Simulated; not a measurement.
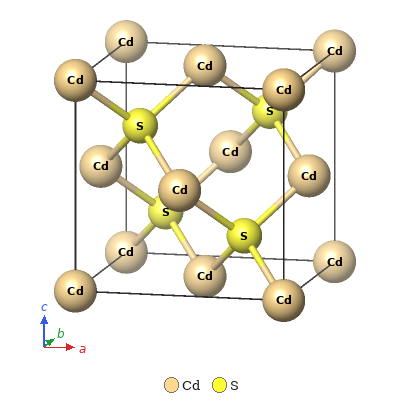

The crystal in a ball-and-stick representation, seen slightly off an axis. The conventional unit cell is outlined; an atom on or near a face, edge or corner is repeated at each equivalent position. Cell: a = 5.93 Å, b = 5.93 Å, c = 5.93 Å, α = 90.00°, β = 90.00°, γ = 90.00°.

Starting structure: a structure as deposited in the Crystallography Open Database. Earlier steps of the study, as a rule a relaxation of our own, may have changed the cell and positions, so they can lie some per cent off the listed ones. It went into a calculation with the program.

### Summary of the structure:

The formula is CdS. Space group F-43m (No. 216), lattice face-centred cubic. In terms of structure types, this is zinc blende (sphalerite type). The cell has 8 atoms, namely 4 Cd, 4 S. The neighbours of Cd are four S in a tetrahedral arrangement at about 2.6 Å. The coordination shell of S holds four Cd in a tetrahedral arrangement at about 2.6 Å. The bonds build a three-dimensional framework.

Theory: DFT PBEsol, scalar-relativistic, plane waves, PAW. Numerical settings: E_cut = 420 eV, k-points about 0.23 Å⁻¹ apart, Gaussian smearing of 0.02 eV, no spin polarisation.

### Classify it as metallic or gapped, with the value.

A semiconductor at this level, with a gap of 0.91 eV, direct.

### What does a Bader analysis give?

Cd +0.82 e; S -0.82 e.

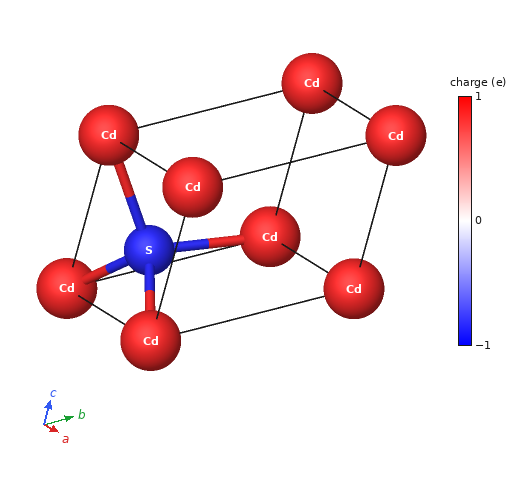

The atoms coloured by those charges. The run's cell of 2 atoms is drawn, so axes and origin can differ from the first picture.

### Is the structure relaxed at this level of theory?

No. All forces vanish to within 0.01 eV/Å. The pressure is -2.8 GPa, so the cell would contract.

The PBEsol single point behind this (2 atoms in its input) took 19 s (wall time) on one thread of Intel Xeon Platinum 8488C (Sapphire Rapids), with a peak memory of 0.37 GiB. Command: `dft run input.yaml --threads 1 --pin off --max-ram 2560MiB --backend cpu --events-out ev --progress --plain --runs-dir out`. The host was shared, so the time is rough. The program was a development build.
